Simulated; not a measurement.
Geometry relaxation of Mg₂Si (part 2 of 2)

Mg₂Si (Fm-3m, 3 atoms in the cell); DFT with PBE, PAW plane waves, no spin polarisation; cutoff 420 eV, 8×8×8 k-mesh, Fermi–Dirac smearing of 0.0161 eV. The structure derives from an entry of the Crystallography Open Database. It belongs to a series of runs on one base structure; here: semilocal partner.

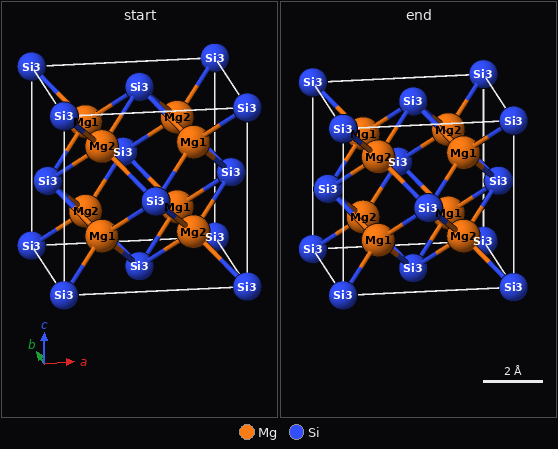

*Before (left) and after (right) the relaxation, at one scale (ball-and-stick view of the cell 4 times as large as that of the calculation, set on its symmetry axes, seen slightly off an axis).*

No atom moves by more than 0.005 Å relative to the cell. Cell: a = b = c 6.327 → 5.889 Å (−6.9 %). Volume −19.4 %. Distances before and after: Mg1–Si3 2.740 → 2.550 Å. The space group stays Fm-3m (No. 225). Over 4 geometry steps the energy rises by 229 meV per atom. All forces vanish by symmetry, so only the cell relaxes. The pressure goes from 0.99 to 19.99 GPa. A last SCF at the same geometry on a re-selected plane-wave basis shifts the energy by +0.2 meV per atom. (Atoms are counted from 1 in the order of the input.)

```
basis re-selected at this cell: Δ(F+E_penalty+E_count) = +5.845e-4 eV, ΔP = -0.006 GPa vs the last step (what re-selecting the basis moved, of the pressure what is left beyond the Pulay correction that the steps carried, after the strain that the cell walked since its last selection, with what the two solves' SCF thresholds leave and, on support functions, any second-order correction that the steps lacked; it is no measure of the basis error at this ecutwfc). This SCF's stress stands 1.04e-2 GPa from its target on what of the cell is left free (relax.cell.stress_tol is 5.00e-2 GPa) and its largest allowed force component is 4.63e-17 eV/Å (relax.f_tol is 1.00e-2 eV/Å): within both
SCF converged after 4 iterations
Free energy (F): -4483.199922 eV
Harris-Foulkes:  -4483.199922 eV  (|F-HF|=9.09e-12)
Internal energy: -4483.199783 eV  (E = F + TS)
E sigma→0 (E₀):  -4483.199852 eV
Entropy (-TS):   -0.000139 eV (-0.046 meV/atom)
Fermi energy:    7.973225 eV
--- Per-component energies (eV) ---
  E_band       = -648.880991
  E_kinetic    = 197.939125
  E_local      = -3221.330335  (includes V_loc(G=0)·N_el)
  E_nonlocal   = 218.583070
  E_hartree    = 1168.372348
  E_xc         = -116.442830
  E_vxc        = -125.935425  (∫ρ·V_xc dr)
  E_paw        = -1096.195075  (= ΣΔE_a)
  E_vpaw       = -54.882082  (= ΣTr[D̂ρ^β])
  E_aug_tail   = -0.000004  (compensation charges beyond the density's cutoff)
  E_ewald      = -1634.126083
  E_smearing   = -0.000139  (= −TS)
  E_closure    = 0.000000  (closes the sum)
  Σ components = -4483.199922   (vs F -4483.199922, Δ=0.00e0)
--- Forces (eV/Å), atoms counted from 1 ---
  atom   1  Mg     0.00000000     0.00000000    -0.00000000
  atom   2  Mg     0.00000000    -0.00000000     0.00000000
  atom   3  Si    -0.00000000     0.00000000    -0.00000000
  max |Σ_I F_I| component: 8.33e-17 eV/Å
--- Stress (GPa, compression-positive) ---
       19.989629      -0.000000      -0.000000
       -0.000000      19.989629       0.000000
       -0.000000      -0.000000      19.989629
  P = ⅓ Tr σ = 19.9896 GPa (199.896 kbar)
--- Band table (eV; the first three rows and the last of 29) ---
  k-point 0: bands = ["-67.4460", "-67.4365", "-34.2140", "-34.2140", "-34.2140", "-34.1794", "-34.1794", "-34.1794", "-2.1648", "8.0112", "8.0112", "8.0112", "10.9298", "10.9298", "10.9298", "11.3036"]
  k-point 1: bands = ["-67.4457", "-67.4368", "-34.2129", "-34.2127", "-34.2127", "-34.1809", "-34.1807", "-34.1807", "-1.9904", "6.8050", "7.8407", "7.8407", "10.8630", "11.2428", "11.2428", "12.3939"]
  k-point 2: bands = ["-67.4446", "-67.4379", "-34.2097", "-34.2091", "-34.2091", "-34.1853", "-34.1846", "-34.1846", "-1.4881", "4.9214", "7.5393", "7.5393", "10.5389", "11.3268", "11.3268", "13.4338"]
  k-point 28: bands = ["-67.4412", "-67.4412", "-34.2223", "-34.2215", "-34.1973", "-34.1973", "-34.1738", "-34.1735", "0.5296", "3.9480", "3.9480", "4.8048", "10.7649", "12.2624", "12.2624", "12.5179"]
--- Relaxed structure (5 steps of the walk, 5 accepted, 1 SCFs on fresh bases) ---
  F+E_penalty+E_count = -4483.19992152 eV   max|allowed force component| = 4.626e-17 eV/Å   (the final SCF, on the basis selected at the relaxed cell)
  cell:  # Å, volume = 51.0552 Å³
    - [-1.882103692560867e-33, 2.9444442095807273, 2.9444442095807273]
    - [2.9444442095807273, -1.1703426158956471e-33, 2.9444442095807273]
    - [2.9444442095807273, 2.9444442095807273, 1.886879955931648e-33]
  atoms:
    - { symbol: Mg, position: [0.25, 0.25, 0.25] }
    - { symbol: Mg, position: [0.7499999999999999, 0.7499999999999999, 0.7499999999999999] }
    - { symbol: Si, position: [1.231125892551722e-33, -1.4212107685755683e-33, -4.5416651258491575e-34] }
--- Löwdin populations: 3 sites ---
  site symbol       q [e]
     0     Mg      8.6315
     1     Mg      8.6315
     2     Si      6.4103
  spilling = 0.013615 (of n_electrons = 24.000000)
--- Bader charges: 3 sites ---
  site symbol  charge [e]  shift [e]
     0     Mg      1.5060     0.0006
     1     Mg      1.5060     0.0006
     2     Si     -3.0121     0.0011
  estimated error of the sums over rays = 2.4e-4 e
```

Trajectory as extended XYZ (Å, eV, eV/Å), 6 frames, from step=1 to step=6:
```
3
Lattice="0.0000 3.1636 3.1636 3.1636 0.0000 3.1636 3.1636 3.1636 0.0000" Properties=species:S:1:pos:R:3:forces:R:3 step=1 energy=-4483.88645 pressure_GPa=0.99
Mg    1.5818    1.5818    1.5818    0.0000   0.0000   0.0000
Mg    4.7454    4.7454    4.7454    0.0000   0.0000   0.0000
Si    0.0000    0.0000    0.0000    0.0000   0.0000   0.0000
3
Lattice="0.0000 3.0094 3.0094 3.0094 0.0000 3.0094 3.0094 3.0094 0.0000" Properties=species:S:1:pos:R:3:forces:R:3 step=2 energy=-4483.54821 pressure_GPa=12.66
Mg    1.5047    1.5047    1.5047    0.0000   0.0000   0.0000
Mg    4.5141    4.5141    4.5141    0.0000   0.0000   0.0000
Si    0.0000    0.0000    0.0000    0.0000   0.0000   0.0000
3
Lattice="0.0000 2.9265 2.9265 2.9265 0.0000 2.9265 2.9265 2.9265 0.0000" Properties=species:S:1:pos:R:3:forces:R:3 step=3 energy=-4483.07788 pressure_GPa=22.36
Mg    1.4632    1.4632    1.4632    0.0000   0.0000   0.0000
Mg    4.3897    4.3897    4.3897    0.0000   0.0000   0.0000
Si    0.0000    0.0000    0.0000    0.0000   0.0000   0.0000
3
Lattice="0.0000 2.9458 2.9458 2.9458 0.0000 2.9458 2.9458 2.9458 0.0000" Properties=species:S:1:pos:R:3:forces:R:3 step=4 energy=-4483.20944 pressure_GPa=19.82
Mg    1.4729    1.4729    1.4729    0.0000   0.0000   0.0000
Mg    4.4187    4.4187    4.4187    0.0000   0.0000   0.0000
Si    0.0000    0.0000    0.0000    0.0000   0.0000   0.0000
3
Lattice="0.0000 2.9444 2.9444 2.9444 0.0000 2.9444 2.9444 2.9444 0.0000" Properties=species:S:1:pos:R:3:forces:R:3 step=5 energy=-4483.20051 pressure_GPa=20.00
Mg    1.4722    1.4722    1.4722    0.0000   0.0000   0.0000
Mg    4.4167    4.4167    4.4167    0.0000   0.0000   0.0000
Si    0.0000    0.0000    0.0000    0.0000   0.0000   0.0000
3
Lattice="0.0000 2.9444 2.9444 2.9444 0.0000 2.9444 2.9444 2.9444 0.0000" Properties=species:S:1:pos:R:3:forces:R:3 step=6 energy=-4483.19992 pressure_GPa=19.99
Mg    1.4722    1.4722    1.4722    0.0000   0.0000   0.0000
Mg    4.4167    4.4167    4.4167    0.0000   0.0000   0.0000
Si    0.0000    0.0000    0.0000    0.0000   0.0000   0.0000
```

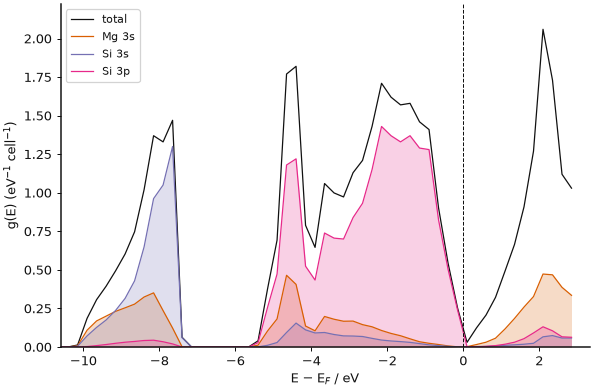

*Density of states (projected on Löwdin-orthogonalised atomic shells), with energies from the Fermi level.*

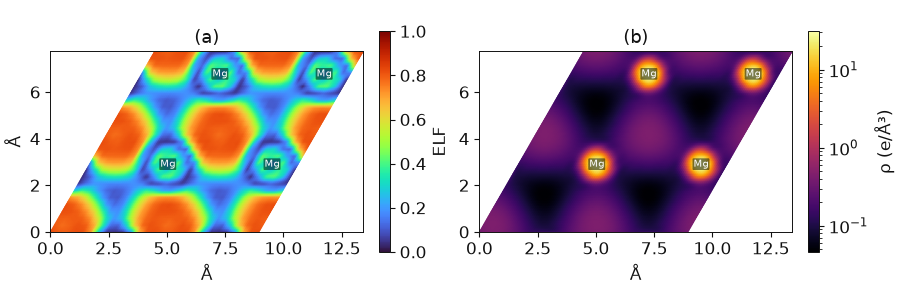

*(a) electron localisation function; (b) valence pseudo-density on the plane of lattice vectors 2 and 3 of the input at fractional height 0.750 along vector 1, 2 × 2 cells, interpolated from points about 0.3 Å apart.*

The plane passes within 0.2 Å of Mg sites. The density in this plane falls to 0.048 e/Å³ at its lowest. The fields are smooth PAW fields, not the true ones close to the nuclei.

This output came from the following input.

The input:
```yaml
crystal:
  lattice:
    - [0.0, 3.163595, 3.163595]
    - [3.163595, 0.0, 3.163595]
    - [3.163595, 3.163595, 0.0]
  atoms:
    - { symbol: Mg, position: [0.25, 0.25, 0.25] }
    - { symbol: Mg, position: [0.75, 0.75, 0.75] }
    - { symbol: Si, position: [0.0, 0.0, 0.0] }
  symmetry: { tolerance: 0.0003 }
kpoints:
  mp_grid: { grid: [8, 8, 8], shift: [0, 0, 0] }
magnetization:
  spin_polarized: false
scf:
  occupations: { method: fermi_dirac, width: 0.0161 }
  lower_state_search: "off"
hamiltonian:
  pseudopotentials: { kind: paw }
  xc: pbe
basis:
  ecutwfc: 420
  fft_grid_basis: typed
relax:
  max_steps: 80
  cell: { p_target: 20.0 }
output:
  forces: true
  stress: true
  eigenvalues: true
  bader: true
  populations: true
  elf: true
  write_potential: true
  volumetric_format: npy
  dos:
    e_range: [-12, 8]
    de: 0.05
    projected: { site_lists: { Mg: [Mg], Si: [Si] } }
checkpoint:
  read: saved_state
```

Launched with:
```bash
dft run input.yaml --threads 2 --pin off --max-ram 2560MiB --backend cpu --events-out ev --progress --plain --runs-dir out
```

Summary:

```json
{"quantity": "outcome", "value": "converged"}
{"quantity": "space group (tolerance 0.01 Å)", "value": "Fm-3m (225)"}
{"quantity": "electrons treated", "value": "24"}
{"quantity": "free energy", "value": "−4483.1999 eV"}
{"quantity": "Fermi energy", "value": "7.973 eV"}
{"quantity": "pressure", "value": "19.99 GPa"}
{"quantity": "final volume", "value": "51.06 Å³"}
{"quantity": "largest force (length of the vector) at the end", "value": "under 0.001 eV/Å"}
{"quantity": "final cell", "value": "a = 4.164 Å, b = 4.164 Å, c = 4.164 Å, α = 60.00°, β = 60.00°, γ = 60.00°"}
{"quantity": "hardware", "value": "2 threads of Arm Neoverse N1, 54 GiB of memory available, shared host"}
{"quantity": "wall time", "value": "23 s (CPU time 44 s)"}
{"quantity": "peak memory", "value": "0.39 GiB"}
```

Remarks:

The cell was relaxed to the target pressure of the input; what is minimised is then the enthalpy E + pV.
